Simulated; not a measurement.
System: Be₂B, space group Fm-3m (No. 225).

Structure:
```
Be B
1.0
     0.00000    2.33500    2.33500
     2.33500    0.00000    2.33500
     2.33500    2.33500    0.00000
Be B
2 1
Direct
  0.25000 0.25000 0.25000
  0.75000 0.75000 0.75000
  0.00000 0.00000 0.00000
```

One of the inputs:
```
crystal:
  lattice:
    - [0.0, 2.335, 2.335]
    - [2.335, 0.0, 2.335]
    - [2.335, 2.335, 0.0]
  atoms:
    - { symbol: Be, position: [0.25, 0.25, 0.25] }
    - { symbol: Be, position: [0.75, 0.75, 0.75] }
    - { symbol: B, position: [0.0, 0.0, 0.0] }
kpoints:
  mp_grid: { grid: [12, 12, 12] }
  band_path:
    path:
      - [0.0, 0.0, 0.0]
      - [0.5, 0.0, 0.5]
      - [0.625, 0.25, 0.625]
      - [0.375, 0.375, 0.75]
      - [0.0, 0.0, 0.0]
      - [0.5, 0.5, 0.5]
      - [0.5, 0.25, 0.75]
      - [0.5, 0.0, 0.5]
    npoints: 14
scf:
  occupations: { method: fermi_dirac, width: 0.03 }
hamiltonian:
  xc: pbesol
  pseudopotentials: { kind: paw }
output:
  forces: true
  stress: true
  eigenvalues: true
  efg: { contact_densities: true }
  populations: true
  bader: true
  dos: { projected: true, de: 0.2, e_range: [-14, 8] }
  write_density: true
  write_potential: true
  elf: true
  volumetric_format: npy
```

Run as:
```bash
dft run input.yaml --threads 1 --pin off --max-ram 4096MiB --backend cpu --events-out ev --progress --plain --runs-dir out
```

How it was computed, with an electronic-structure code: periodic Kohn-Sham DFT of a crystal at fixed atoms, scaled to the stated factor times the given cell; pressure positive in compression. Level: PBEsol.

```csv
setting,value
method,frozen-core PAW
relativity,scalar
k mesh,12×12×12
occupations,Fermi–Dirac
smearing width,0.03 eV
wave cutoff,420 eV
PAW set,soft_2
```

V(given) is 8.49 Å³/atom.

Predict the pressure against V/V(given). The V/V(given) takes the values 0.94, 0.98, 1.00, 1.01, 1.04.

The pressure falls from −2.0 GPa at V/V(given) 0.94 to −14.1 GPa at 1.04.

```csv
V/V(given),pressure (GPa)
0.94,-2.0
0.98,-7.5
1.00,-9.9
1.01,-11.0
1.04,-14.1
```

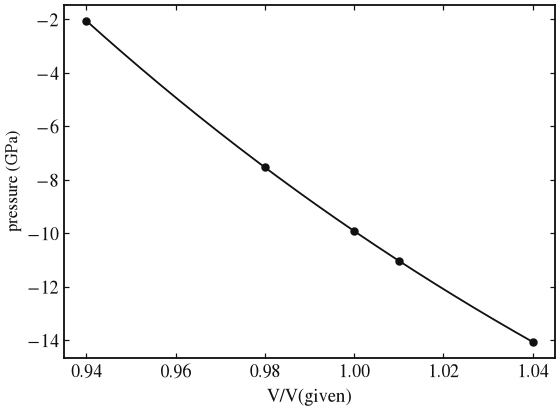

Note: PAW files made with PBE; the volumes run don't bracket the minimum of the energy, so any equilibrium value is extrapolated.

Time and hardware: 5 timed runs behind this (inputs of 3 atoms) took 1.9 to 24 s of wall time each (median 1.9 s), on one thread of Arm Neoverse V1. The hosts were shared with other jobs. The program was a development build.
